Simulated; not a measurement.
The input:

```
crystal:
  lattice:
    - [2.279966, 3.949013, 0.0]
    - [-2.279966, 3.949013, 0.0]
    - [0.0, 0.0, 7.818764]
  atoms:
    - { symbol: Zn, position: [0.3333, 0.3334, 0.6311] }
    - { symbol: Zn, position: [0.6667, 0.6666, 0.3689] }
    - { symbol: Sr, position: [0.0, 0.0, 0.0] }
    - { symbol: Sb, position: [0.3333, 0.3334, 0.2688] }
    - { symbol: Sb, position: [0.6667, 0.6666, 0.7312] }
  symmetry: { tolerance: 0.0003 }
kpoints:
  mp_grid: { grid: [9, 9, 5], shift: [0, 0, 0] }
  band_path:
    path:
      - [0.0, 0.0, 0.0]
      - [0.49999991, 0.50000003, 0.0]
      - [0.33333327, 0.66666679, 0.0]
      - [0.0, 0.0, 0.0]
      - [0.0, 0.0, 0.5]
      - [0.49999991, 0.50000003, 0.5]
      - [0.33333327, 0.66666679, 0.5]
      - [0.0, 0.0, 0.5]
      - [0.49999991, 0.50000003, 0.5]
      - [0.49999991, 0.50000003, 0.0]
      - [0.33333327, 0.66666679, 0.5]
    npoints: 6
magnetization:
  spin_polarized: false
scf:
  occupations: { method: fermi_dirac }
  lower_state_search: "off"
  max_iter: 200
hamiltonian:
  pseudopotentials: { kind: paw }
  xc: pbe
basis:
  ecutwfc: 420
  fft_grid_basis: typed
output:
  forces: true
  stress: true
  eigenvalues: true
  bader: true
  populations: true
  elf: true
  write_potential: true
  volumetric_format: npy
  dos:
    e_range: [-12, 8]
    de: 0.05
    projected: { site_lists: { Sb: [Sb], Sr: [Sr], Zn: [Zn] } }
checkpoint:
  read: saved_state
```

What Bader charges does it give?

The Bader charges are Sr +1.36 e, Zn +0.30 e and Sb −0.98 e. Summed over the cell, Sr gives up most (1.4 e) and Sb takes most (2.0 e).

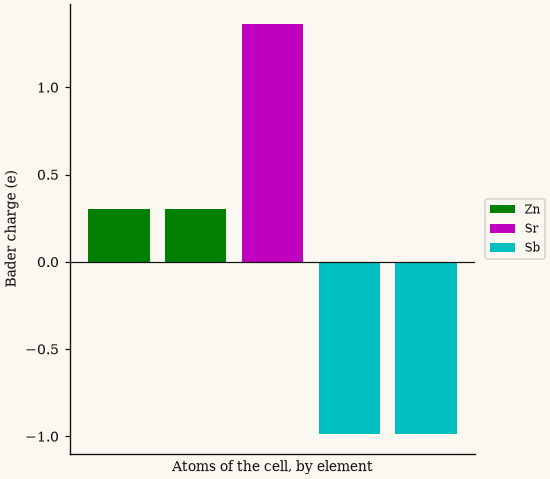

Bader charges of the atoms (positive: electrons lost).

Cost: the run behind this (5 atoms in its input) needed 54 s of wall time on one thread (processor not recorded). The program was a development build.
